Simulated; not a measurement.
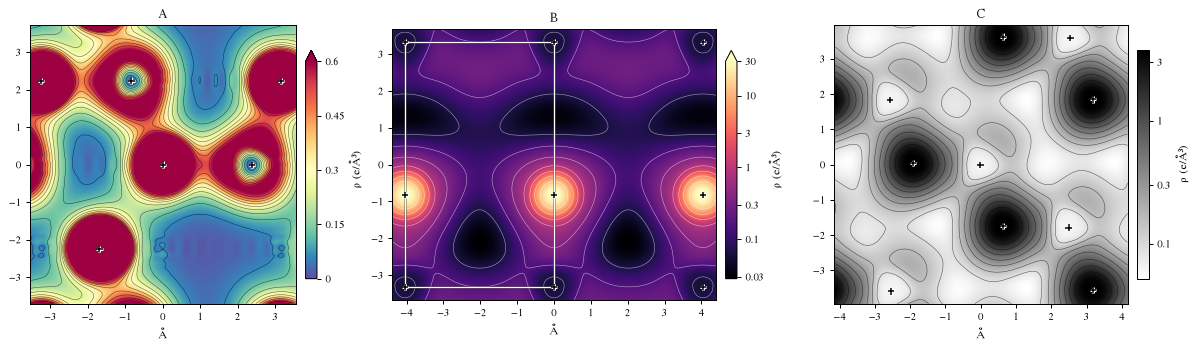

The valence pseudo-density of 3 systems, each on a plane through atoms (crosses mark nuclei in the plane).

Level of theory: DFT PBE, scalar-relativistic, plane waves, PAW.

System 1: AlAs, the (010) plane of the conventional cell. Space group P6₃mc; a cell that goes back to a database of computed crystals (as listed there, or changed since), not necessarily the ambient phase.

```cif
data_structure
_symmetry_space_group_name_H-M 'P 1'
_symmetry_Int_Tables_number 1
_cell_length_a 4.0417
_cell_length_b 4.0417
_cell_length_c 6.6412
_cell_angle_alpha 90.000
_cell_angle_beta 90.000
_cell_angle_gamma 120.000
_cell_volume 93.95
loop_
_atom_site_label
_atom_site_type_symbol
_atom_site_fract_x
_atom_site_fract_y
_atom_site_fract_z
_atom_site_occupancy
Al1 Al 0.33333 0.66667 0.00070 1
Al2 Al 0.66667 0.33333 0.50070 1
As1 As 0.33333 0.66667 0.37530 1
As2 As 0.66667 0.33333 0.87530 1
```

System 2: Al₁₇N₁₅ (cell with a defect), the (001) plane of the calculation cell. 

```yaml
crystal:
  lattice:
    - [-4.40317, 4.40317, -4.40317]
    - [4.40317, -4.40317, -4.40317]
    - [-4.40317, -4.40317, 4.40317]
  atoms:
    - { symbol: Al, position: [0.51410, 0.30847, 0.25895] }
    - { symbol: Al, position: [0.26024, 0.25223, 0.50394] }
    - { symbol: Al, position: [0.98980, 0.23558, 0.73972] }
    - { symbol: Al, position: [0.79913, 0.00550, 0.24158] }
    - { symbol: Al, position: [0.75254, 0.25201, 0.00793] }
    - { symbol: Al, position: [0.48512, 0.99400, 0.54401] }
    - { symbol: Al, position: [0.24584, 0.00050, 0.76090] }
    - { symbol: Al, position: [0.00507, 0.74763, 0.25096] }
    - { symbol: Al, position: [0.00959, 0.99924, 0.99581] }
    - { symbol: Al, position: [0.75353, 0.76444, 0.50474] }
    - { symbol: Al, position: [0.50101, 0.74741, 0.75835] }
    - { symbol: Al, position: [0.24667, 0.50462, 0.24950] }
    - { symbol: Al, position: [0.20042, 0.69193, 0.95682] }
    - { symbol: Al, position: [0.99422, 0.49514, 0.49267] }
    - { symbol: Al, position: [0.73915, 0.49304, 0.74206] }
    - { symbol: Al, position: [0.49832, 0.50668, 0.99642] }
    - { symbol: Al, position: [0.49992, 0.00056, 0.25057] }
    - { symbol: N, position: [0.23514, 0.99926, 0.51242] }
    - { symbol: N, position: [0.99970, 0.99999, 0.75033] }
    - { symbol: N, position: [0.75504, 0.74778, 0.24969] }
    - { symbol: N, position: [0.76231, 0.00034, 0.98635] }
    - { symbol: N, position: [0.49853, 0.74274, 0.50827] }
    - { symbol: N, position: [0.24438, 0.74402, 0.74302] }
    - { symbol: N, position: [0.99963, 0.49986, 0.25027] }
    - { symbol: N, position: [0.98454, 0.74072, 0.99223] }
    - { symbol: N, position: [0.76423, 0.52671, 0.51425] }
    - { symbol: N, position: [0.49969, 0.49984, 0.75019] }
    - { symbol: N, position: [0.24807, 0.25584, 0.25072] }
    - { symbol: N, position: [0.23704, 0.47339, 0.98814] }
    - { symbol: N, position: [0.01486, 0.25696, 0.50626] }
    - { symbol: N, position: [0.75113, 0.25180, 0.75758] }
    - { symbol: N, position: [0.50074, 0.25906, 0.99417] }
```

System 3: Ga₆CuP₆ (cell with a defect), the (011̄) plane of the calculation cell. Spin-polarised.

### Which map belongs to which system?

Panel A is system 3, Ga₆CuP₆: the plane holds Ga, P and Cu. Ga–P (2.37 Å): ρ at the midpoint is about 0.52 e/Å³. Panel B is system 1, AlAs: the plane holds Al and As. Al–As (2.49 Å): ρ at the midpoint is about 0.46 e/Å³. Panel C is system 2, Al₁₇N₁₅: the plane holds Al and N. Al–N (1.85 Å): ρ is about 0.73 e/Å³ halfway.

Wall-clock times: PBE cell relaxation (4 atoms), 24 s on one thread; PBE relaxation (2 runs, 13 to 32 atoms), 73 to 77 s each on 4 threads. They ran on Arm Neoverse V1 or Arm Neoverse V2. Launch command of the longest: `dft run input.yaml --threads 4 --pin off --max-ram 10240MiB --backend cpu --events-out ev --progress --plain --runs-dir out`. This isn't a like-for-like benchmark. The hosts were shared, and the program was a development build.
